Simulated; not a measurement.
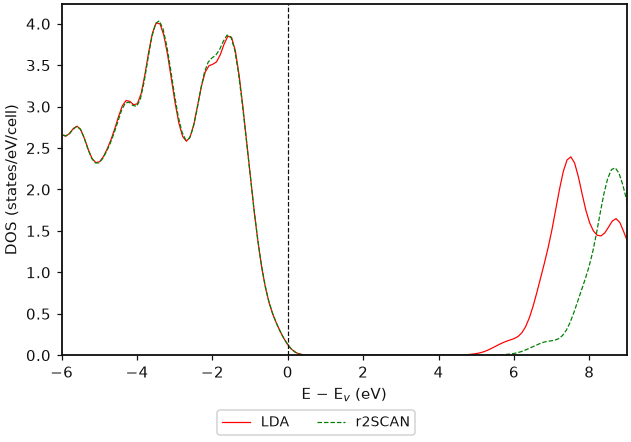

Total densities of states of rutile-type SiO2, space group P4_2/mnm (No. 136), 6 atoms in the cell (a = 4.233 Å, c = 2.693 Å (tetragonal axes)), by two methods on the same cell. The DOS curves are built from the levels of the k mesh with Gaussians 0.55 eV wide, which also blur the band edges; ripples of that width can come from the mesh. Each is counted from its own valence-band top.

### What changes from one method to the other?

LDA gives a gap of 5.01 eV and r2SCAN gives a gap of 5.96 eV.

Settings. LDA: built-in PAW, no spin polarisation, no spin-orbit coupling, 6×6×10 k mesh, 420 eV cutoff, Fermi-Dirac smearing of 0.05 eV. r2SCAN: built-in PAW, no spin polarisation, no spin-orbit coupling, 6×6×10 k mesh, 500 eV cutoff, Fermi-Dirac smearing of 0.05 eV.

Gaps are the smallest over all k points computed. The cell is at −14 GPa in LDA and −10 GPa in r2SCAN. The PAW data sets were made with another functional. LDA, GGA and most meta-GGA functionals understate gaps. The usual form of SiO2 is α-quartz.

Wall times with 6 atoms in the input: LDA band structure, 8.8 s on one thread of Intel Xeon at 2.3 GHz; r2SCAN band structure, 11 s on 2 threads of Arm Neoverse V1. Each time covers all that its run computed. The hosts were shared with other jobs. The program was a development build.
